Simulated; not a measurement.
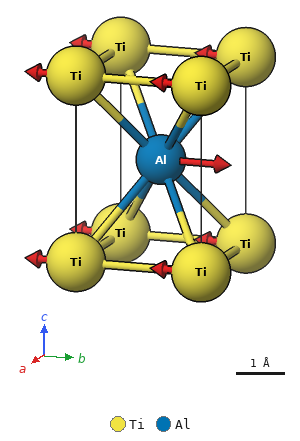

Lattice vibrations of a crystal of TiAl relaxed at 5 GPa, space group P4/mmm (No. 123), at the zone centre. The optical levels lie at 276 (×2), 327 cm⁻¹. One mode is drawn. The red arrows are the displacements of the atoms (eigenvector over the root of the mass), of arbitrary overall length and sign. A ball-and-stick model of the cell of the calculation, seen slightly off an axis.

Computed with an electronic-structure code, DFT PBE, scalar-relativistic, plane waves, PAW. Set-up: plane-wave cutoff 420 eV; k-point mesh 16 × 16 × 10; occupations fermi dirac; smearing width 0.15 eV; target pressure 5 GPa; no spin polarisation.

The frequencies depend somewhat on the k-mesh and the smearing.

Question: To which level does it belong?

Answer: The level at 276 cm⁻¹. This is the E_u mode (doubly degenerate; one member of the set is drawn), the lowest optical level, infrared-active by symmetry. The Al sublattice moves against the Ti sublattice, along b; the kinetic energy is shared as Al 64 %, Ti 36 %. In this calculation the crystal has no gap, so free carriers would screen its infrared response.

The PBE phonon run behind this took 67 s on one thread of AMD EPYC 7R43 (Zen 3), with a peak memory of 0.9 GiB. Command: `dft run input.yaml --threads 1 --pin off --max-ram 3072MiB --backend cpu --events-out ev --progress --plain --runs-dir out`. The host was shared with other jobs. The program was a development build.
